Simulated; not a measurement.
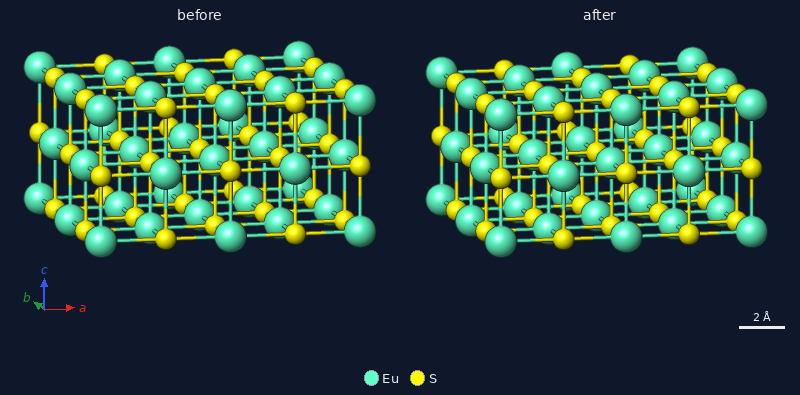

The structure of a crystal of EuS (set up in Fm-3m) before (left) and after (right) a relaxation, at one scale.

Style: ball-and-stick. Shown: the conventional cell (4 times the calculation's cell), repeated 2 × 2 × 1 with one cell outlined, slightly off an axis. Lengths and directions refer to the drawn axes.

The run lets cell and atoms move.

The calculation used an electronic-structure code, Kohn-Sham DFT of a periodic cell, PBE with D3(BJ), built-in PAW.

Input
```yaml
crystal:
  lattice:
    - [0.0, 2.9785, 2.9785]
    - [2.9785, 0.0, 2.9785]
    - [2.9785, 2.9785, 0.0]
  atoms:
    - { symbol: Eu, position: [0.0, 0.0, 0.0], spin: 7.0 }
    - { symbol: S, position: [0.5, 0.5, 0.5] }
hamiltonian:
  xc: pbe
  pseudopotentials: { kind: paw }
  dispersion: d3bj
magnetization:
  spin_polarized: true
kpoints:
  mp_grid: { grid: [8, 8, 8] }
scf:
  occupations: { method: fermi_dirac, width: 0.05 }
output:
  forces: true
  stress: true
relax:
  f_tol: 0.01
  max_steps: 40
  cell: { stress_tol: 0.05 }
```

Command:
```bash
dft run input.yaml --threads 2 --pin off --max-ram 5632MiB --backend cpu --events-out ev --progress --plain --runs-dir out
```

Q: Describe what moved and what it gained.

A: The atoms keep their places relative to the cell (all moves are under 0.005 Å). Cell: a = b = c 5.957 → 5.764 Å (−3.2 %). Volume −9.4 %. Near-neighbour distances that change, for instance: Eu–S 2.978 → 2.882 Å. The space group stays Fm-3m (No. 225). After 3 accepted moves (4 points after the start) the energy has fallen by 39.0 meV per atom. All forces vanish by symmetry, so only the cell relaxes. The pressure goes from −4.57 to −0.03 GPa. At 1 point the geometry stayed and the basis and grid were re-selected for the new cell (energy shift of 0.9 meV per atom at most each time).

Limits of the set-up: 4f states are treated without a Hubbard U.

Cost: the PBE+D3(BJ) cell relaxation behind this (2 atoms in its input) took 8.8 s of wall time on 2 threads of Arm Neoverse V2, with a peak memory of 0.35 GiB. The host was shared with other jobs. The program was a development build.
